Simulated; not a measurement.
Cell and atoms:

```cif
data_structure
_symmetry_space_group_name_H-M 'P 1'
_symmetry_Int_Tables_number 1
_cell_length_a 2.8811
_cell_length_b 2.8811
_cell_length_c 2.8811
_cell_angle_alpha 89.426
_cell_angle_beta 89.426
_cell_angle_gamma 89.426
_cell_volume 23.91
loop_
_atom_site_label
_atom_site_type_symbol
_atom_site_fract_x
_atom_site_fract_y
_atom_site_fract_z
_atom_site_occupancy
Al1 Al 0.00000 0.00000 0.00000 1
Ni1 Ni 0.50000 0.50000 0.50000 1
```

Give a crystallographic description of this input.

Chemical formula AlNi. Strictly the space group is R-3m (No. 166, within 0.01 Å). It is a distorted form of a primitive cubic structure, space group Pm-3m (No. 221) within 0.25 Å: caesium chloride (CsCl, B2) type. With Z = 1, the cell contains 1 Al, 1 Ni. Each Al has eight Ni in a cubic arrangement at 2.49 to 2.52 Å. Around each Ni lie eight Al in a cubic arrangement at 2.49 to 2.52 Å. The bonds build a three-dimensional framework.

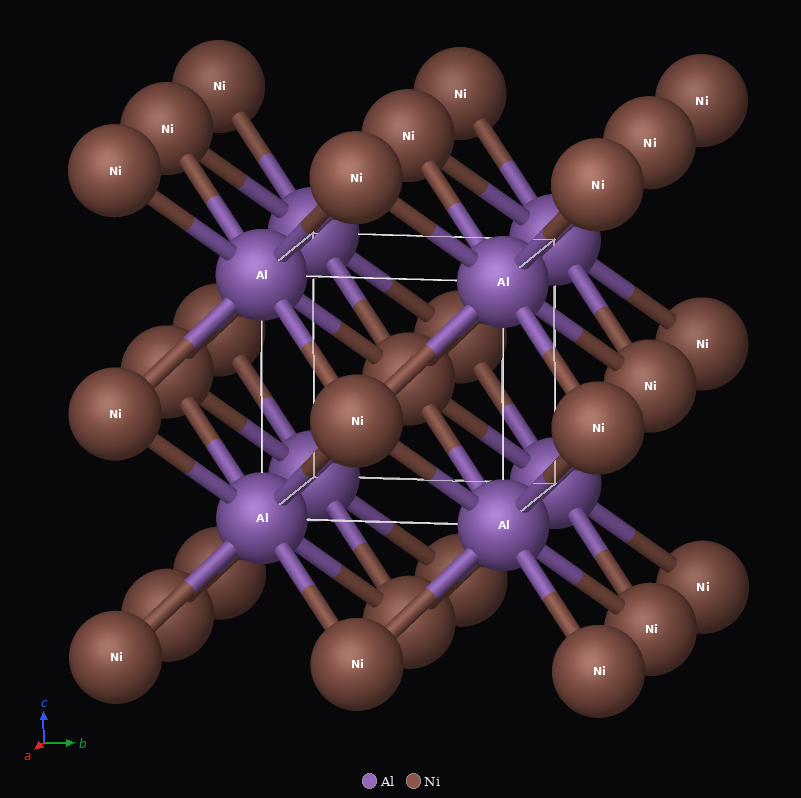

Ball-and-stick drawing of the structure, looking slightly off an axis. The parallelepiped is the unit cell. The first bonded neighbours in the surrounding cells are also shown.

The cell started as a structure as deposited in the Crystallography Open Database. The cell was then strained or its atoms displaced on purpose. It went into a calculation with the program.

Cost: the run behind this (2 atoms in its input) took 13 s (wall time) on one thread of Arm Neoverse V2, with a peak memory of 0.46 GiB. The command was `dft run input.yaml --threads 1 --pin off --max-ram 3072MiB --backend cpu --events-out ev --progress --plain --runs-dir out`. The host was shared, so the time is rough. The program was a development build.
